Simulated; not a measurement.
# Na3Bi: which structure is lowest

2 trial structures of Na3Bi are relaxed, then compared.

The COD entry's cell or inner coordinates are ideal or old and differ from later refinements, so a difference from it is no clean test against experiment.

Method: DFT PBE, scalar-relativistic, plane waves, PAW.

1 further run of the same task is left out (it didn't finish).

## Step 1: The structure to begin with

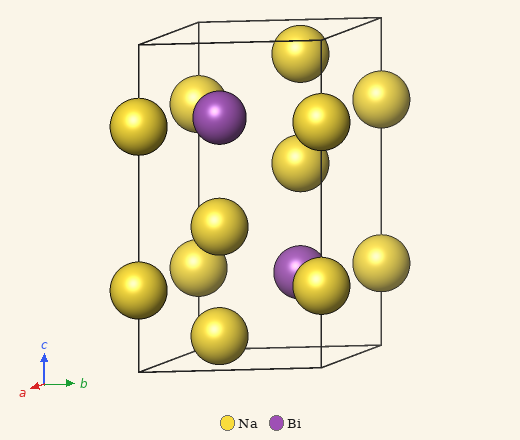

Start, viewed slightly off an axis; sodium yellow, bismuth purple. Atoms on the faces are drawn again on the opposite ones.

Coordinates:

```xyz
8
Lattice="5.4480 0.0000 0.0000 -2.7240 4.7181 0.0000 0.0000 0.0000 9.6550" Properties=species:S:1:pos:R:3 pbc="T T T"
Na    0.0000    0.0000    2.4137
Na    0.0000    0.0000    7.2412
Na    0.0000    3.1454    5.6289
Na    2.7240    1.5727    0.8014
Na    0.0000    3.1454    8.8536
Na    2.7240    1.5727    4.0261
Bi    0.0000    3.1454    2.4137
Bi    2.7240    1.5727    7.2412
```

This is candidate A: structure reported for this formula (P6_3/mmc, No. 194).

## Step 2: A first look at the start (candidate A)

File input.yaml:

```yaml
crystal:
  lattice:
    - [5.4480015589, 0.0, 0.0]
    - [-2.7240007795, 4.7181077499, 0.0]
    - [0.0, 0.0, 9.655]
  atoms:
    - { symbol: Na, position: [0.0, 0.0, 0.25] }
    - { symbol: Na, position: [0.0, 0.0, 0.75] }
    - { symbol: Na, position: [0.3333333333, 0.6666666667, 0.583] }
    - { symbol: Na, position: [0.6666666667, 0.3333333333, 0.083] }
    - { symbol: Na, position: [0.3333333333, 0.6666666667, 0.917] }
    - { symbol: Na, position: [0.6666666667, 0.3333333333, 0.417] }
    - { symbol: Bi, position: [0.3333333333, 0.6666666667, 0.25] }
    - { symbol: Bi, position: [0.6666666667, 0.3333333333, 0.75] }
basis:
  ecutwfc: 420
kpoints:
  mp_grid: { grid: [6, 6, 2] }
hamiltonian:
  xc: pbe
scf:
  occupations: { method: gaussian, width: 0.1 }
  lower_state_search: "off"
output:
  forces: true
  stress: true
  eigenvalues: true
```

The run is started by

```sh
> dft run input.yaml --threads 1 --pin off --max-ram 2560MiB --backend cpu --events-out ev --progress --plain --runs-dir out
```

Log, cut to the lines that bear on the results:

```text
Warning: RAYON_NUM_THREADS=1 ignored (pool sized by the plan → 1); use --threads N
[...]
Pseudopotentials: kind: paw
Pseudopotential: Na, paw, valence charge 9, recommended cutoff 420 eV (normal), Na.paw
Pseudopotential: Bi, paw, valence charge 15, recommended cutoff 420 eV (normal), Bi.paw
Functional definition: PBE
[...]
Crystal: 8 atoms, lattice volume = 248.175 Å³
Basis set: ecut = 420 eV, 4827 PW (Γ), exchange–correlation on 80×80×144 points (8 copies of the dense FFT grid, shifted against one another)
Bands: 51, of which v1, the nominal top of the filled ones, is band 42 counted from 1 (41 counted from 0)
Symmetry: 24 space group operations
Space group: P63/mmc (ITA 194), of the structure as read, at distance tolerance 6.3e-5 Å
k-points: 14 of 72
[...]
SCF iter   1: F=—  HF=-33714.724040 eV  |F-HF|=—  |Δ(HF+E_count)|=         —  Δρ=1.05e-3  dr2=8.17e-3  ethr=1.77e-3  ⟨swp⟩=8.6  Hψ=2950  notcnv=0  defer=1
[...]
SCF iter   6: F=-33714.718148 eV  HF=-33714.718148 eV  |F-HF|=2.62e-9  |Δ(HF+E_count)|=   5.45e-9  Δρ=2.20e-6  dr2=1.08e-8  ethr=1.19e-10  ⟨swp⟩=8.1  Hψ=3093  notcnv=0
[...]
SCF converged after 6 iterations
Free energy (F): -33714.718148 eV
[...]
E sigma→0 (E₀):  -33714.716568 eV
Entropy (-TS):   -0.003160 eV (-0.395 meV/atom)
Fermi energy:    4.013641 eV
[...]
--- Forces (eV/Å), atoms counted from 1 ---
  atom   1  Na     0.00000000    -0.00000000     0.00000000
  atom   2  Na    -0.00000000     0.00000000     0.00000000
  atom   3  Na     0.00000000    -0.00000000    -0.01270962
  atom   4  Na    -0.00000000     0.00000000    -0.01270962
  atom   5  Na     0.00000000    -0.00000000     0.01270962
  atom   6  Na    -0.00000000     0.00000000     0.01270962
  atom   7  Bi    -0.00000000     0.00000000     0.00000000
  atom   8  Bi     0.00000000     0.00000000     0.00000000
[...]
--- Stress (GPa, compression-positive) ---
        0.329559       0.000000       0.000000
        0.000000       0.329559       0.000000
        0.000000       0.000000       0.458169
  P = ⅓ Tr σ = 0.3724 GPa (3.724 kbar)
--- Band table (eV; the first three rows and the last of 14) ---
[...]
```

It took 9.3 s on 1 thread of Arm Neoverse V1, shared host; peak memory 0.49 GiB.

From the probe: pressure 0.4 GPa, largest force 0.01 eV/Å, gap on this mesh none (metal). The gap decides the next run's mesh: 12×12×4 points.

## Step 3: Relaxing cell and atoms (candidate A)

input.yaml, as its differences from that of step 2:

```diff
@@ -17,3 +17,3 @@
 kpoints:
-  mp_grid: { grid: [6, 6, 2] }
+  mp_grid: { grid: [12, 12, 4] }
 hamiltonian:
@@ -22,3 +22,2 @@
   occupations: { method: gaussian, width: 0.1 }
-  lower_state_search: "off"
 output:
@@ -27 +26,6 @@
   eigenvalues: true
+relax:
+  adjacent_minimum: "off"
+  f_tol: 0.01
+  max_steps: 80
+  cell: { stress_tol: 0.05 }
```

The run is started by

```sh
> dft run input.yaml --threads 1 --pin off --max-ram 2560MiB --backend cpu --events-out ev --progress --plain --runs-dir out
```

Log, cut to the lines that bear on the results:

```text
Warning: RAYON_NUM_THREADS=1 ignored (pool sized by the plan → 1); use --threads N
[...]
Pseudopotentials: kind: paw
Pseudopotential: Na, paw, valence charge 9, recommended cutoff 420 eV (normal), Na.paw
Pseudopotential: Bi, paw, valence charge 15, recommended cutoff 420 eV (normal), Bi.paw
Functional definition: PBE
[...]
Crystal: 8 atoms, lattice volume = 248.175 Å³
Basis set: ecut = 420 eV, 4827 PW (Γ), exchange–correlation on 80×80×144 points (8 copies of the dense FFT grid, shifted against one another)
Bands: 51, of which v1, the nominal top of the filled ones, is band 42 counted from 1 (41 counted from 0)
Symmetry: 24 space group operations
Space group: P63/mmc (ITA 194), of the structure as read, at distance tolerance 6.3e-5 Å
k-points: 57 of 576
[...]
SCF iter   1: F=—  HF=-33714.730952 eV  |F-HF|=—  |Δ(HF+E_count)|=         —  Δρ=1.08e-3  dr2=9.14e-3  ethr=1.77e-3  ⟨swp⟩=8.9  Hψ=12078  notcnv=0  defer=2
[...]
  F+E_penalty+E_count = -33714.73101712 eV   max|allowed force component| = 1.478e-3 eV/Å   (the final SCF, on the basis selected at the relaxed cell)
  cell:  # Å, volume = 253.1698 Å³
    - [5.476421019500533, 2.901817420851048e-11, 0.0]
    - [-2.7382105097753966, 4.7427197246920265, 0.0]
    - [0.0, 0.0, 9.747373734153465]
  atoms:
    - { symbol: Na, position: [-1.048642351595521e-34, -5.374628759120317e-34, 0.25] }
    - { symbol: Na, position: [2.070247404638948e-36, 6.191028064310412e-34, 0.7500000000000001] }
    - { symbol: Na, position: [0.33333333333333326, 0.6666666666666666, 0.5824646142830671] }
    - { symbol: Na, position: [0.6666666666666666, 0.33333333333333337, 0.08246461428306709] }
    - { symbol: Na, position: [0.33333333333333326, 0.6666666666666666, 0.9175353857169333] }
    - { symbol: Na, position: [0.6666666666666666, 0.33333333333333337, 0.41753538571693294] }
    - { symbol: Bi, position: [0.33333333333333326, 0.6666666666666666, 0.25] }
    - { symbol: Bi, position: [0.6666666666666666, 0.33333333333333337, 0.7500000000000001] }
```

Wall time 3.1 min (1 thread of Arm Neoverse V1, shared host); peak memory 0.78 GiB.

Relaxation path:

| step | energy from step 1 (eV/cell) | largest force component (eV/Å) | pressure (GPa) | volume (Å³) |
| --- | --- | --- | --- | --- |
| 1 | 0.0000 | 0.0081 | 0.36 | 248.17 |
| 2 | -0.0043 | 0.0112 | 0.17 | 250.80 |
| 3 | -0.0056 | 0.0015 | 0.01 | 253.17 |
| 4 | -0.0059 | 0.0015 | 0.01 | 253.17 |

Step 1 is the start. Step 4 repeats the geometry before it on a plane-wave basis chosen anew for that cell, so its energy need not be comparable with the rows above.

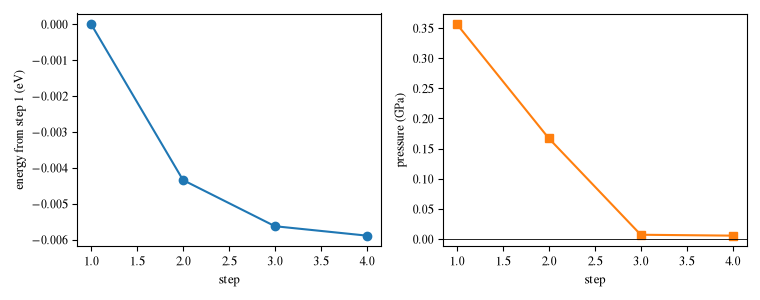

Energy and pressure along the relaxation.

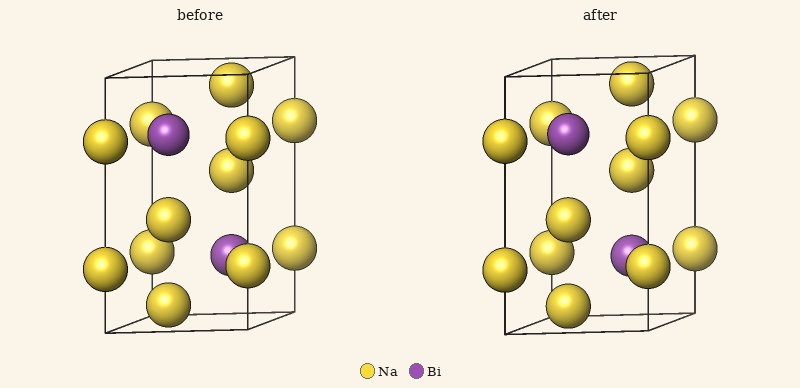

Before and after, at one scale.

|  | before | after | change |
| --- | --- | --- | --- |
| a (Å) | 5.448 | 5.476 | +0.5 % |
| b (Å) | 5.448 | 5.476 | +0.5 % |
| c (Å) | 9.655 | 9.747 | +1.0 % |
| volume (Å³/atom) | 31.02 | 31.65 | +2.0 % |
| shortest distance (Å) | 3.145 | 3.162 | +0.5 % |
| space group (0.01 Å) | P6_3/mmc | P6_3/mmc | same |

The run keeps the 24 symmetry operations of the start, so it could not have lowered the symmetry.

## Step 4: Candidate B: structure listed in a database for this formula (Fm-3m, No. 225)

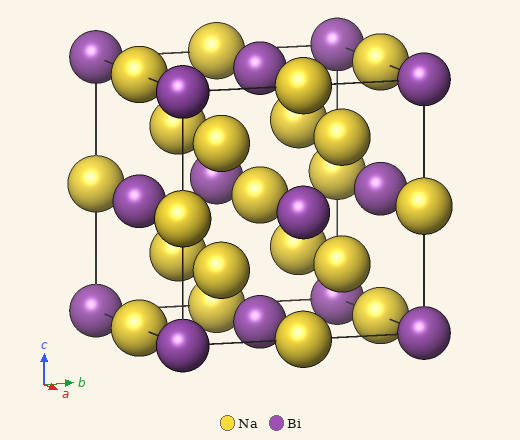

The start of candidate B, seen slightly off an axis (sodium yellow, bismuth purple); 1×1×1 cells, with atoms on the faces drawn twice.

```
Na Bi
1.0
     0.00000    3.79526    3.79526
     3.79526    0.00000    3.79526
     3.79526    3.79526    0.00000
Na Bi
3 1
Cartesian
  1.8976 1.8976 1.8976
  5.6929 5.6929 5.6929
  3.7953 3.7953 3.7953
  0.0000 0.0000 0.0000
```

## Step 5: Probe: one point at the start (candidate B)

File input.yaml:

```yaml
crystal:
  lattice:
    - [0.0, 3.795255, 3.795255]
    - [3.795255, 0.0, 3.795255]
    - [3.795255, 3.795255, 0.0]
  atoms:
    - { symbol: Na, position: [0.25, 0.25, 0.25] }
    - { symbol: Na, position: [0.75, 0.75, 0.75] }
    - { symbol: Na, position: [0.5, 0.5, 0.5] }
    - { symbol: Bi, position: [0.0, 0.0, 0.0] }
basis:
  ecutwfc: 420
kpoints:
  mp_grid: { grid: [4, 4, 4] }
hamiltonian:
  xc: pbe
scf:
  occupations: { method: gaussian, width: 0.1 }
  lower_state_search: "off"
output:
  forces: true
  stress: true
  eigenvalues: true
```

The run is started by

```sh
> dft run input.yaml --threads 1 --pin off --max-ram 2560MiB --backend cpu --events-out ev --progress --plain --runs-dir out
```

Log, cut to the lines that bear on the results:

```text
Warning: RAYON_NUM_THREADS=1 ignored (pool sized by the plan → 1); use --threads N
[...]
Pseudopotentials: kind: paw
Pseudopotential: Na, paw, valence charge 9, recommended cutoff 420 eV (normal), Na.paw
Pseudopotential: Bi, paw, valence charge 15, recommended cutoff 420 eV (normal), Bi.paw
Functional definition: PBE
[...]
Crystal: 4 atoms, lattice volume = 109.333 Å³
Basis set: ecut = 420 eV, 2109 PW (Γ), exchange–correlation on 72×72×72 points (8 copies of the dense FFT grid, shifted against one another)
Bands: 26, of which v1, the nominal top of the filled ones, is band 21 counted from 1 (20 counted from 0)
Symmetry: 48 space group operations
Space group: Fm-3m (ITA 225), of the structure as read, at distance tolerance 4.8e-5 Å
k-points: 8 of 64
[...]
SCF iter   1: F=—  HF=-16857.237051 eV  |F-HF|=—  |Δ(HF+E_count)|=         —  Δρ=9.51e-4  dr2=3.24e-3  ethr=1.77e-3  ⟨swp⟩=5.8  Hψ=854  notcnv=0
[...]
SCF iter   6: F=-16857.233519 eV  HF=-16857.233519 eV  |F-HF|=1.23e-8  |Δ(HF+E_count)|=   1.40e-7  Δρ=4.18e-6  dr2=2.63e-8  ethr=2.38e-10  ⟨swp⟩=8.4  Hψ=998  notcnv=0
[...]
SCF converged after 6 iterations
Free energy (F): -16857.233519 eV
[...]
E sigma→0 (E₀):  -16857.232188 eV
Entropy (-TS):   -0.002662 eV (-0.666 meV/atom)
Fermi energy:    5.117701 eV
[...]
--- Forces (eV/Å), atoms counted from 1 ---
  atom   1  Na     0.00000000     0.00000000    -0.00000000
  atom   2  Na    -0.00000000     0.00000000     0.00000000
  atom   3  Na     0.00000000    -0.00000000    -0.00000000
  atom   4  Bi    -0.00000000     0.00000000     0.00000000
[...]
--- Stress (GPa, compression-positive) ---
        0.949522       0.000000       0.000000
       -0.000000       0.949522      -0.000000
       -0.000000       0.000000       0.949522
  P = ⅓ Tr σ = 0.9495 GPa (9.495 kbar)
--- Band table (eV; the first three rows and the last of 8) ---
[... band rows left out ...]
[...]
```

Wall time 1.5 s (1 thread of Arm Neoverse V1, shared host); peak memory 0.32 GiB.

The probe gives pressure 0.9 GPa, largest force 0.00 eV/Å, gap on this mesh none (metal). By this gap the next run takes a mesh of 10×10×10.

(Part 1 of 2 ends here.)
